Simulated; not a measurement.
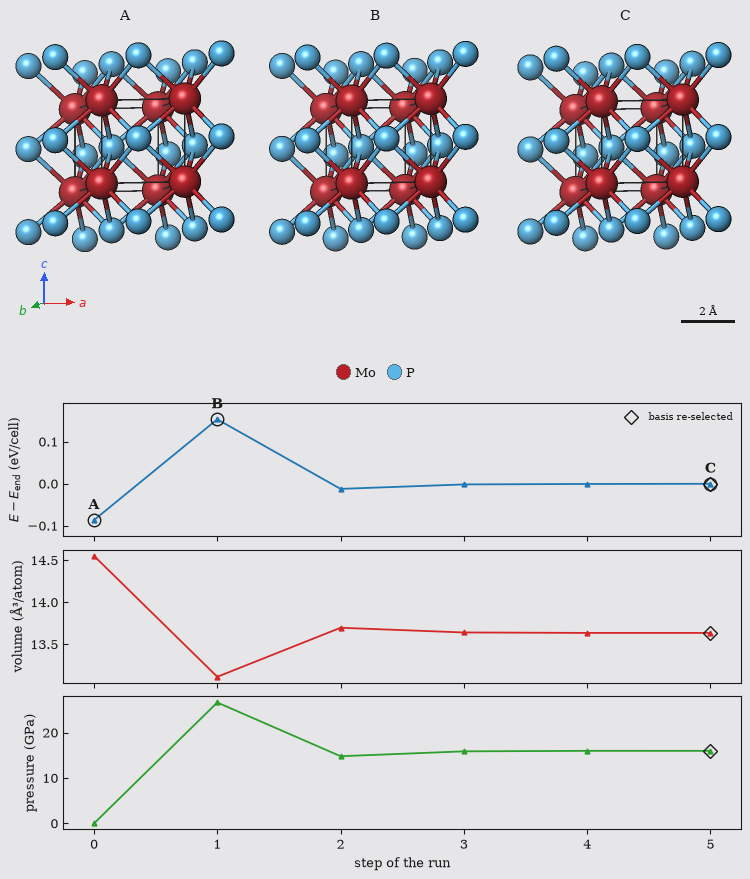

Frames of a relaxation of crystalline MoP (set up in P-6m2), marked on the history of the run. The picture is a ball-and-stick view of the cell of the calculation, seen from a free direction.

Case: relaxed at 16 GPa.

Computed with DFT PBE, scalar-relativistic, plane waves, PAW. (plane-wave cutoff 420 eV; k-point mesh 18 × 18 × 14; occupations fermi dirac; smearing width 0.15 eV; target pressure 16 GPa; no spin polarisation; cell and atoms relaxed; force threshold 0.001 eV/Å; at most 60 steps)

Describe the path.

Answer. After 4 accepted moves (5 points after the start) the energy has risen by 86.3 meV per cell of the calculation. With the target pressure of 16 GPa, the enthalpy E + pV changes by −96.7 meV per cell of the calculation. All forces vanish by symmetry, so only the cell relaxes. The pressure goes from 0.00 to 16.00 GPa. At 1 point the geometry stayed and the basis and grid were re-selected for the new cell (energy shift of 0.4 meV per cell of the calculation at most each time). No atom moves by more than 0.005 Å relative to the cell. The volume changes by −6.3 %, with a = b 3.244 → 3.160 Å (−2.6 %), c 3.193 → 3.154 Å (−1.2 %). Some distances before and after: Mo–P 2.461 → 2.411 Å. The space group stays P-6m2 (No. 187). From step 0 to 1: volume −9.9 %, energy +0.240 eV per cell of the calculation. From step 1 to 5: volume +4.0 %, energy −0.153 eV per cell of the calculation.

Time and hardware: the PBE cell relaxation behind this (2 atoms in its input) needed 43 s of wall time on one thread of Intel Xeon 6975P-C (Granite Rapids), with a peak memory of 0.47 GiB. Launch command: `dft run input.yaml --threads 1 --pin off --max-ram 3072MiB --backend cpu --events-out ev --progress --plain --runs-dir out`. The host was shared, and the program was a development build.
